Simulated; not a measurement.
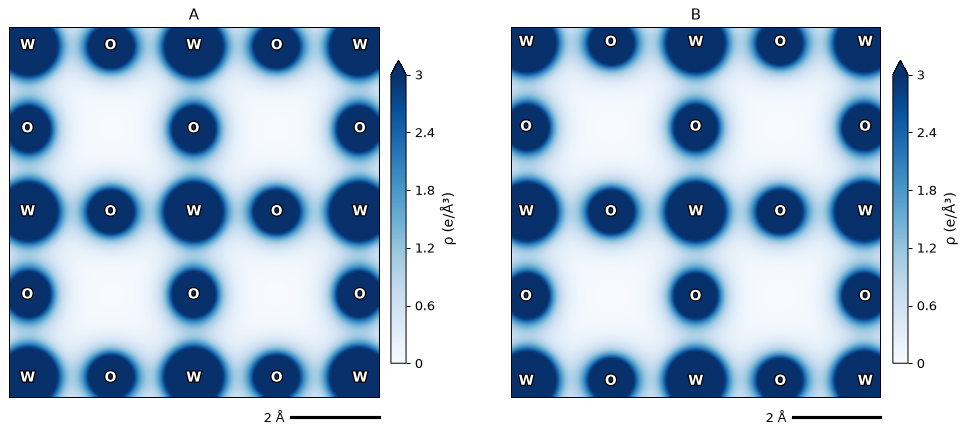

WO3. The valence pseudo-density of two cells that differ in size, on the (010) plane of each (indices in the axes of the calculation cell), at one length scale and on one colour scale: B has 14.6 Å³ an atom and A 13.8.

Space group Pm-3m; a structure from a database of computed crystals, not necessarily the ambient phase.

Theory: Kohn-Sham DFT of a periodic cell, PBEsol, built-in PAW.

In a PAW calculation such maps are meaningful between the atoms, not at the nuclei.

The larger cell:

```
W O
1.0
     3.88086    0.00000    0.00000
     0.00000    3.88086    0.00000
     0.00000    0.00000    3.88086
W O
1 3
Direct
  0.00000 0.00000 0.00000
  0.50000 0.00000 0.00000
  0.00000 0.50000 0.00000
  0.00000 0.00000 0.50000
```

The smaller cell: a = 3.806 Å, b = 3.806 Å, c = 3.806 Å, α = 90.00°, β = 90.00°, γ = 90.00°.

**What does the compression do to the bonding and the properties?**

From the larger cell to the smaller, W–O goes from 1.94 to 1.90 Å, and the density at its midpoint from 1 to 1.1 e/Å³; the pressure goes from −14 to −1.3 GPa; the Kohn–Sham gap goes from 0.56 eV to 0.64 eV.

Two timed runs behind this (PBEsol single point; inputs of 4 atoms) needed 2.1 s of wall time each, on one thread of Intel Xeon at 2.3 GHz. Launch command: `dft run input.yaml --threads 1 --pin off --max-ram 3584MiB --backend cpu --events-out ev --progress --plain --runs-dir out`. The hosts were shared, and the program was a development build.
